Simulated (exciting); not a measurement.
**Energy of Li along an even scaling of the cell**

System: Li (2 atoms in the cell).
Method: Kohn-Sham DFT of a periodic cell, PBEsol, all-electron LAPW+lo, shipped species files, no spin polarisation (exciting sodium).

The 7 runs differ only in the geometry, by an even scaling of the cell at fixed fractional positions. The structure derives from an entry of the Crystallography Open Database.

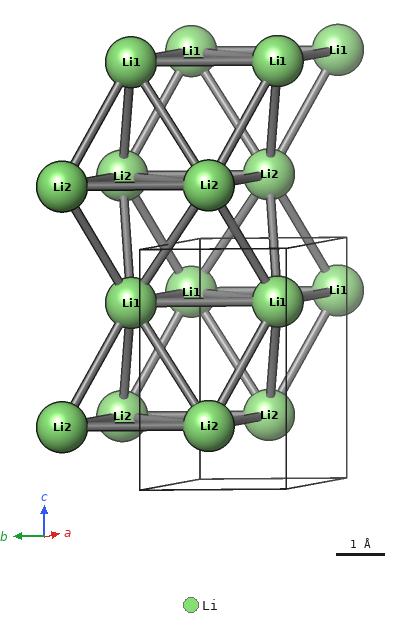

Figure 1. The structure of run 4 (ball-and-stick view of the cell of the calculation, repeated 2 × 2 × 2, seen at an oblique angle; atoms are numbered from 1 in the order of the input). An atom can appear more than once, as a periodic image.

### Input of run 4
```
<input>
  <title>Li</title>
  <structure speciespath="./" tshift="false">
    <crystal scale="1">
      <basevect>5.878937973711 0.000000000000 0.000000000000</basevect>
      <basevect>-2.939468986855 5.091309632557 0.000000000000</basevect>
      <basevect>0.000000000000 0.000000000000 9.624375152719</basevect>
    </crystal>
    <species speciesfile="Li.xml" rmt="1.7">
      <atom coord="0.666666666700 0.333333333300 0.750000000000"/>
      <atom coord="0.333333333300 0.666666666700 0.250000000000"/>
    </species>
  </structure>
  <groundstate do="fromscratch" ngridk="10 10 5" rgkmax="7" gmaxvr="14" lmaxapw="10" lmaxmat="10" lmaxvr="8" xctype="GGA_PBE_SOL" stype="Fermi Dirac" swidth="0.00183747" nempty="10" ValenceRelativity="zora" epsengy="1e-05" epspot="1e-05" maxscl="60" tforce="true" outputlevel="normal"/>
</input>
```

Command:
```bash
OMP_NUM_THREADS=1 exciting_smp
```

Run 6 has the same physical settings and fractional positions; its lattice vectors (Å) are:
```
   3.151939    0.000000    0.000000
  -1.575969    2.729659    0.000000
   0.000000    0.000000    5.160021
```

### Results, with one run withheld

| run | volume per atom (Å³) | free energy per atom, from the lowest run given (meV) |
| --- | --- | --- |
| 1 | 20.063 | 0.00 |
| 2 | 20.490 | 0.17 |
| 3 | 20.917 | 1.03 |
| 4 | 21.344 | 2.47 |
| 5 | 21.771 | 4.60 |
| 6 | 22.198 | ? |
| 7 | 22.625 | 10.46 |

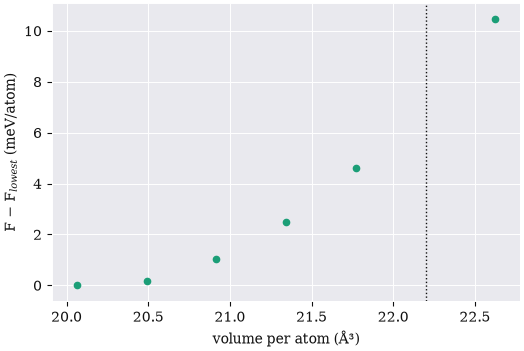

Figure 2. Free energy per atom of the runs given; the dotted line marks run 6.

Fit the runs given and predict run 6.

A cubic polynomial in V^(−2/3) (the Birch–Murnaghan form), fitted to the 6 runs given, misses them by at most 0.03 meV per atom. With x = V^(−2/3) − 0.13066 Å⁻², it reads F = 1.8285 − 879.63 x + 1.0892e+05 x² − 1.0198e+06 x³ (meV per atom). At run 6 it gives 7.25 meV per atom, and the run itself gives 7.28. The fit has its minimum at 20.170 Å³ per atom, where V d²F/dV² gives 12.3 GPa. Cell shape and fractional positions are held, so this is the stiffness under even scaling; the relaxed bulk modulus wasn't computed.

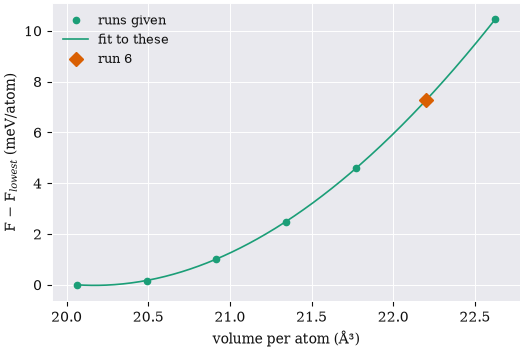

Figure 3. The fit and the withheld run.

### Some lines of the output (run 6)
```
[...]
 Absolute change in total energy   (target) :  0.108727E-03  ( 0.100000E-04)
 Total energy                               :       -14.92003185
 Fermi energy                               :         0.00866737
 DOS at Fermi energy (states/Ha/cell)       :        24.58820601
 Absolute change in total energy   (target) :  0.586691E-05  ( 0.100000E-04)
 Total energy                               :       -14.92003173
 DOS at Fermi energy (states/Ha/cell)       :        24.58820697
 Absolute change in total energy   (target) :  0.115882E-06  ( 0.100000E-04)
 Total energy                               :       -14.92003153
 DOS at Fermi energy (states/Ha/cell)       :        24.58820674
 Absolute change in total energy   (target) :  0.202127E-06  ( 0.100000E-04)
 Total energy                               :       -14.92003155
 DOS at Fermi energy (states/Ha/cell)       :        24.58820677
 Absolute change in total energy   (target) :  0.195640E-07  ( 0.100000E-04)
```

Wall-clock times with 2 atoms in the input: PBEsol equation of state (6 runs), 49 to 71 s each; PBEsol single point, 65 s. They ran on one thread of Intel Xeon Platinum 8375C (Ice Lake). The times give a sense of scale, and aren't a controlled comparison. The hosts were shared, so the times are rough.
